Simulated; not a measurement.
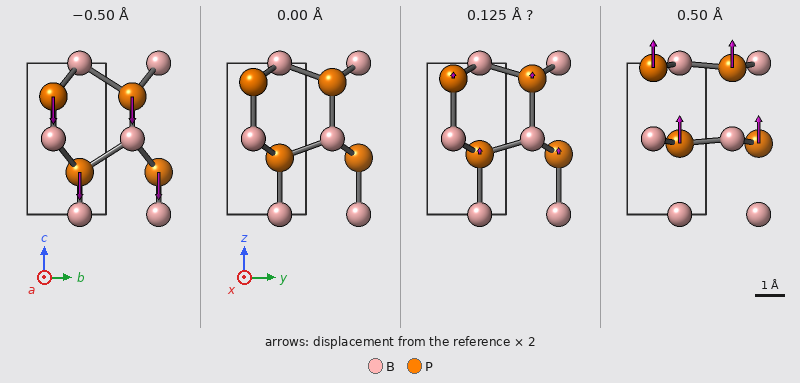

Energy scan for solid BP (P6_3mc), in which the whole P sublattice is shifted rigidly, along Cartesian [0 0 1], all else fixed. A ball-and-stick model of the cell of the calculation, repeated 2 × 2 × 1 with one cell outlined, seen along the a axis. Purple arrows: displacements from the reference.

Theory: DFT PBE, scalar-relativistic, plane waves, PAW. Set-up: plane-wave cutoff 420 eV; k-point mesh 12 × 12 × 6; occupations gaussian; smearing width 0.05 eV; no spin polarisation. Energies (free energies at the smearing named) are counted from the cell as listed in its source, which wasn't relaxed.

```
displacement (Å)  ΔE (eV/cell)
         −0.5000          7.41
         −0.3750          3.66
         −0.2500          1.46
         −0.1250          0.33
          0.0000          0.00
          0.1250             ?
          0.2500          0.84
          0.3750          1.54
          0.4375          1.87
          0.5000          2.15
```

Q: One row is withheld. What is its energy?

A: A straight line between the two neighbours gives 0.42 eV/cell. A cubic through the four nearest rows (−0.1250, 0.0000, 0.2500, 0.3750) gives, with Lagrange weights, (−0.1667)(0.33) + (0.6667)(0.00) + (0.6667)(0.84) + (−0.1667)(1.54) = 0.25 eV/cell. The calculation gives 0.25 eV/cell, so the cubic is right to the digits shown and the straight line 0.17 eV/cell too high, as the curve bends upwards here.

The whole profile:

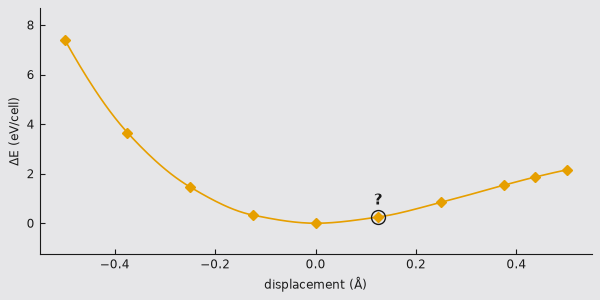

Run times: 10 of the runs behind this (PBE single point; inputs of 4 atoms) took 3.1 to 8.7 s of wall time each (median 7.7 s), on 1 to 2 threads of Arm Neoverse V1 (where recorded). Some hosts were shared, and the program was a development build.
